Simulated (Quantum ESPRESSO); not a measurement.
**Energy of MnAu along an even scaling of the cell**

System: MnAu (Pm-3m, 2 atoms in the cell).
Method: Kohn-Sham DFT of a periodic cell, PBE, SSSP 1.3 efficiency PBE, spin-polarised (Quantum ESPRESSO 7.5).

The 7 runs differ only in the geometry, by an even scaling of the cell at fixed fractional positions. The structure derives from a Materials Project entry.

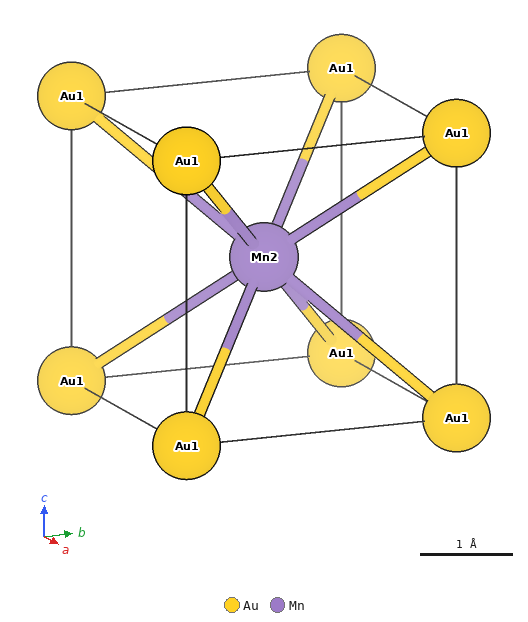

Figure 1. The structure of run 4 (ball-and-stick view of the cell of the calculation, seen slightly off an axis; atoms are numbered from 1 in the order of the input).

**The input of run 4**
```
&CONTROL
  calculation = 'scf'
  prefix = 'pwscf'
  outdir = './tmp'
  pseudo_dir = './pseudo'
  tprnfor = .true.
  tstress = .true.
  disk_io = 'low'
/
&SYSTEM
  ibrav = 0
  nat = 2
  ntyp = 2
  ecutwfc = 65
  ecutrho = 780
  nbnd = 28
  occupations = 'smearing'
  smearing = 'fd'
  degauss = 0.00367493
  nspin = 2
  starting_magnetization(1) = 0
  starting_magnetization(2) = 0.2667
/
&ELECTRONS
  conv_thr = 4d-10
  electron_maxstep = 120
  mixing_beta = 0.3
/
ATOMIC_SPECIES
Au   196.9666 Au_ONCV_PBE-1.0.oncvpsp.upf
Mn    54.9380 mn_pbe_v1.5.uspp.F.UPF
CELL_PARAMETERS angstrom
   3.2077580700    0.0000000000    0.0000000000
   0.0000000000    3.2077580700    0.0000000000
   0.0000000000    0.0000000000    3.2077580700
ATOMIC_POSITIONS crystal
Au     0.0000000000    0.0000000000    0.0000000000
Mn     0.5000000000    0.5000000000    0.5000000000
K_POINTS automatic
8 8 8 0 0 0
```

**File pp_density.in of run 4**
```
&INPUTPP
  prefix = 'pwscf'
  outdir = './tmp'
  filplot = 'density.dat'
  plot_num = 0
/
&PLOT
  nfile = 1
  filepp(1) = 'density.dat'
  iflag = 3
  output_format = 6
  fileout = 'density.cube'
/
```

**File pp_potential.in of run 4**
```
&INPUTPP
  prefix = 'pwscf'
  outdir = './tmp'
  filplot = 'potential.dat'
  plot_num = 11
/
&PLOT
  nfile = 1
  filepp(1) = 'potential.dat'
  iflag = 3
  output_format = 6
  fileout = 'potential.cube'
/
```

**File pp_spin.in of run 4**
```
&INPUTPP
  prefix = 'pwscf'
  outdir = './tmp'
  filplot = 'spin.dat'
  plot_num = 6
/
&PLOT
  nfile = 1
  filepp(1) = 'spin.dat'
  iflag = 3
  output_format = 6
  fileout = 'spin.cube'
/
```

Command:
```bash
OMP_NUM_THREADS=1 mpirun -n 2 pw.x -nk 2 -in pw.in > pw.out
OMP_NUM_THREADS=1 mpirun -n 1 pp.x -in pp_density.in > pp_density.out
OMP_NUM_THREADS=1 mpirun -n 1 pp.x -in pp_potential.in > pp_potential.out
OMP_NUM_THREADS=1 mpirun -n 1 pp.x -in pp_spin.in > pp_spin.out
```

Lattice vectors (Å) and fractional positions of run 4:
```
   3.207758    0.000000    0.000000
   0.000000    3.207758    0.000000
   0.000000    0.000000    3.207758
Au  0.000000  0.000000  0.000000
Mn  0.500000  0.500000  0.500000
```

Run 2 has the same physical settings and fractional positions; its lattice vectors (Å) are:
```
   3.164405    0.000000    0.000000
   0.000000    3.164405    0.000000
   0.000000    0.000000    3.164405
```

**Results, with one run withheld**

| run | volume per atom (Å³) | free energy per atom, from the lowest run given (meV) | pressure (GPa) |
| --- | --- | --- | --- |
| 1 | 15.513 | 25.67 | 8.32 |
| 2 | 15.843 | ? | ? |
| 3 | 16.173 | 3.28 | 2.69 |
| 4 | 16.503 | 0.00 | 0.42 |
| 5 | 16.834 | 1.20 | −1.65 |
| 6 | 17.164 | 6.45 | −3.53 |
| 7 | 17.494 | 15.42 | −5.26 |

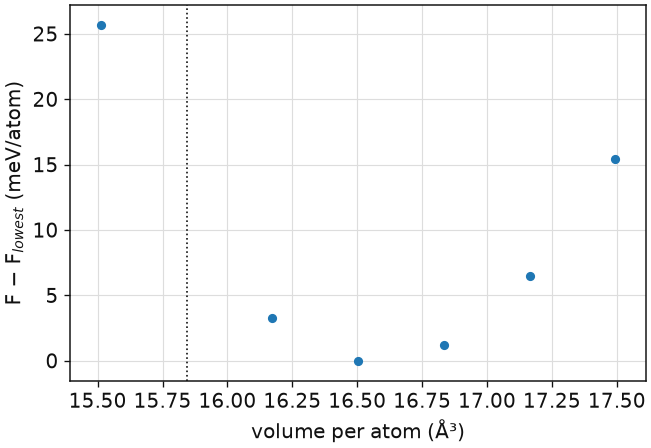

Figure 2. Free energy per atom of the runs given; the dotted line marks run 2.

Estimate the energy of run 2 from the others.

A cubic polynomial in V^(−2/3) (the Birch–Murnaghan form), fitted to the 6 runs given, misses them by at most 0.03 meV per atom. With x = V^(−2/3) − 0.15372 Å⁻², it reads F = −0.1246 − 111.87 x + 5.2985e+05 x² + 7.1957e+05 x³ (meV per atom). At run 2 it gives 11.67 meV per atom, and the run itself gives 11.58. The slope of the fit gives a pressure −dF/dV of 5.38 GPa there, and the run prints 5.30 GPa. The two needn't agree exactly: the fit is approximate, and the printed stress carries an error of its own. The fit has its minimum at 16.575 Å³ per atom, where V d²F/dV² gives 108 GPa: the bulk modulus at this level, since symmetry fixes the shape and the positions.

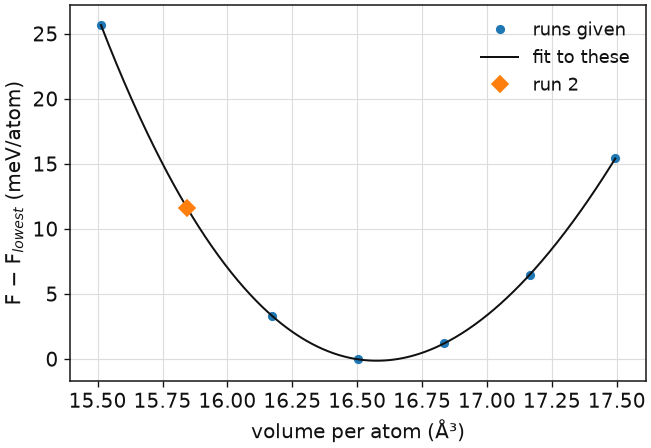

Figure 3. The fit and the withheld run.

**Some lines of the output (run 2)**
```
[...]
     total energy              =    -485.87137235 Ry
     total energy              =    -485.87869692 Ry
     total energy              =    -485.88323192 Ry
     total energy              =    -485.88369935 Ry
     total energy              =    -485.88375107 Ry
     total energy              =    -485.88376195 Ry
     total energy              =    -485.88376262 Ry
     total energy              =    -485.88376270 Ry
     total energy              =    -485.88376271 Ry
     the Fermi energy is    18.3382 ev
!    total energy              =    -485.88376273 Ry
     The total energy is F=E-TS. E is the sum of the following terms:
     Computing stress (Cartesian axis) and pressure
          total   stress  (Ry/bohr**3)                   (kbar)     P=       53.03
```

Notes on the run: negative rho. Spin–orbit coupling is left out, which matters for Au.

Run times: 7 timed runs behind this (PBE single point; inputs of 2 atoms) needed 36 to 58 s of wall time each (median 39 s), on 2 MPI ranks of AMD EPYC 7R43 (Zen 3). The hosts were shared with other jobs.
